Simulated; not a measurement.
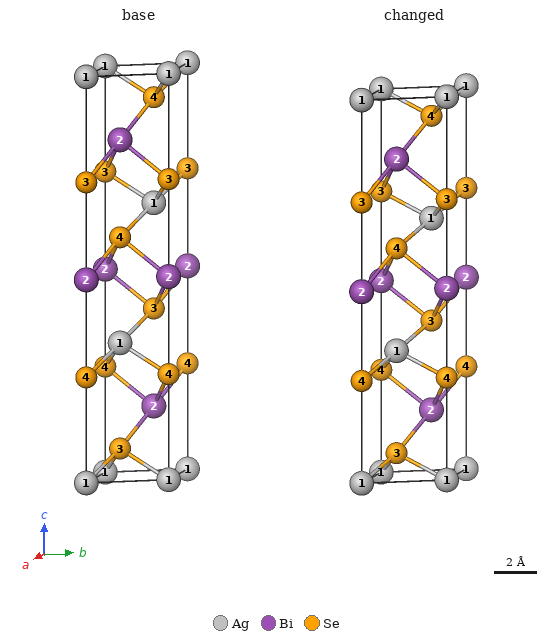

Left: a symmetric starting cell of AgBiSe$_{2}$. Right: the same structure after one change, at the same scale. Style: ball-and-stick. Shown: the conventional cell (3 times the calculation's cell), slightly off an axis. Lengths and directions refer to the drawn axes.

Computed with an electronic-structure code, DFT PBE, scalar-relativistic, plane waves, PAW. (plane-wave cutoff 420 eV; k-point mesh 12 × 12 × 12; occupations gaussian; smearing width 0.05 eV; no spin polarisation)

**What distinguishes the right structure from the left one?**

The cell is strained by −5.6 % along c and +3.4 % across it (volume +0.8 %) and the Se atoms are displaced by 0.13 Å relative to the cell: Se4 0.13 Å along +c. No relaxation follows. The starting cell wasn't computed here and needn't be at equilibrium, so pressure and forces aren't due to the change alone.

**What does the change do?**

The pressure is −0.6 GPa (not all of it need come from the change, since the unchanged cell can be under pressure at this level too). The principal stresses (compression positive) are −0.4 GPa along c and −0.7 GPa across it. The largest forces, 1.3 eV/Å, act on Se3 and Se4; on Se3 it points along +c. The forces point straight back along the displacements (cosine −1.00). Near-neighbour distances before and after: Bi–Se 3.032 → 3.114 Å, Ag–Se 2.809 → 2.775 Å. The space group stays R-3m (No. 166).

Run time: the PBE single point behind this (4 atoms in its input) took 71 s of wall time on one thread (processor not recorded). The command was `dft run input.yaml --threads 1 --pin off --max-ram 1331MiB --backend cpu --events-out ev --progress --plain --runs-dir out`. The program was a development build.
